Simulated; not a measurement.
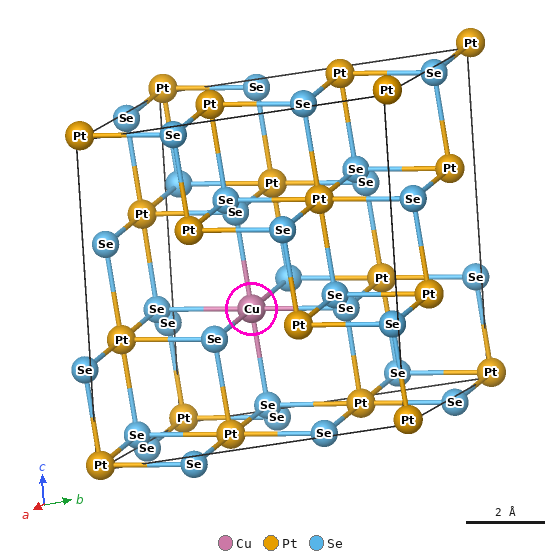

This ball-and-stick model is shown slightly off an axis. The box is the supercell; atoms on or close to its faces, edges and corners are drawn wherever they repeat. The host is PtSe₂, in a cell of 27 sites, and the cell carries a charge of -1. A ring marks the defect's site.

Name the defect and give its surroundings.

Copper on a platinum site (a substitutional impurity). It is bonded to six Se in a distorted octahedral arrangement at about 2.6 Å.

Setup: DFT PBE, scalar-relativistic, plane waves, PAW; plane waves to 420 eV, the zone sampled with 2×2×2 points, Gaussian smearing of 0.01 eV, collinear spins.

Does the defective cell carry a moment?

Yes, a net moment of 2.0 μB per cell in this solution.

The atoms were relaxed in the host's cell with DFT PBE, scalar-relativistic, plane waves, PAW.

Cost: the PBE relaxation behind this (27 atoms in its input) needed 5.2 min on 4 threads of virtual AMD Turin (Zen 5), with a peak memory of 4 GiB. The machine was shared, so the time is rough. The program was a development build.
